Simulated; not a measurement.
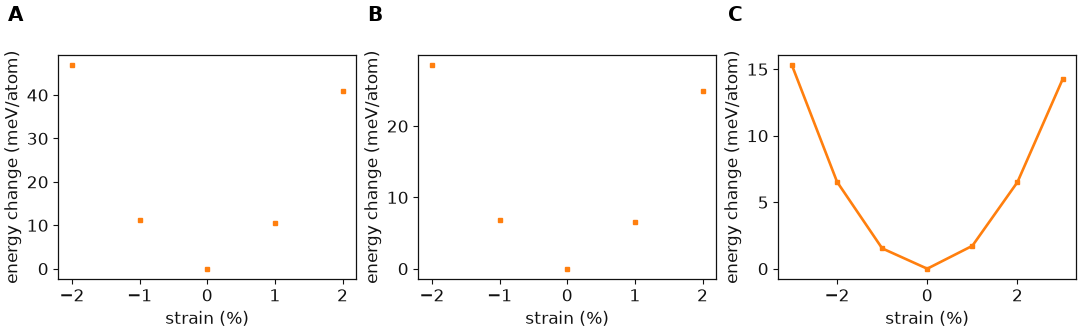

Each panel shows the energy change against strain for one of these solids: MoP₄, C2/c (No. 15), 15.9 Å³/atom, strain kind isotropic; Pt, Fm-3m (No. 225), 15.0 Å³/atom, strain kind clamped c; W₃N₄, Pm-3m (No. 221), 10.4 Å³/atom, strain kind isotropic.

Method: energy, stress and cell of a relaxed crystal along a series of strains, atoms and what the cell freedom names relaxed within the symmetry; stress is positive in compression; plane waves with PAW datasets, Γ-centred k mesh; energies extrapolated to zero smearing. Level: PBEsol, no spin polarisation.

**Match the panels to the solids.**

A is W₃N₄ (energy change from 0.00 meV/atom to 46.83 meV/atom); B is MoP₄ (energy change from 0.00 meV/atom to 28.51 meV/atom); C is Pt (energy change from 0.00 meV/atom to 15.29 meV/atom).

Timing: 17 timed runs behind this (inputs of 2 to 10 atoms) took 2.3 s to 2.3 min of wall time each (median 12 s), on 1 to 2 threads of Arm Neoverse V2 or Intel Xeon Platinum 8259CL (Skylake/Cascade Lake). The hosts were shared with other jobs. The program was a development build.
